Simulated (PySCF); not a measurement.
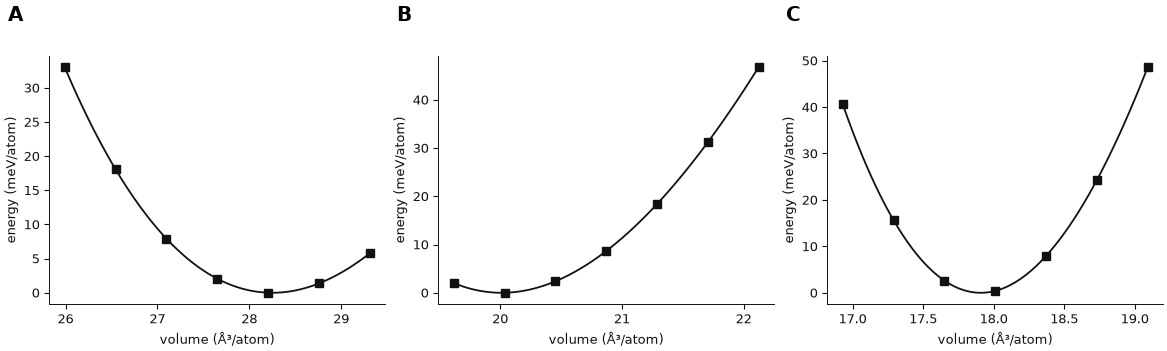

Each panel shows the energy against volume for one of these solids: CdS, Fm-3m (No. 225); Sn, I4_1/amd (No. 141); Ta, Im-3m (No. 229).

Method: periodic DFT in Gaussian orbitals, no spin polarisation; energies at scaled volumes of the given cell, shape and fractions fixed, counted from the fit's minimum, third-order Birch-Murnaghan fit (PySCF 2.14.0). Level: r2SCAN with D3(BJ).

> Match the panels to the solids.

A is Sn (energy from 0.01 meV/atom to 33.02 meV/atom, V0 28.25 Å³/atom, B0 49.9 GPa); B is CdS (energy from 0.01 meV/atom to 46.76 meV/atom, V0 20.01 Å³/atom, B0 81.2 GPa); C is Ta (energy from 0.44 meV/atom to 48.56 meV/atom, V0 17.91 Å³/atom, B0 222 GPa).

For CdS, limits of the calculation: coarse k mesh.

For Sn, limits of the calculation: the atomic fractions, and in a volume scan the shape, are frozen while scaling, which makes layered, chain and framework solids too stiff.

For Ta, limits of the calculation: coarse k mesh.

Time and hardware: 3 timed runs behind this took 12 to 40 min of wall time each, on 4 threads of various Arm Neoverse and Intel Xeon processors. The hosts were shared, so the times are rough.
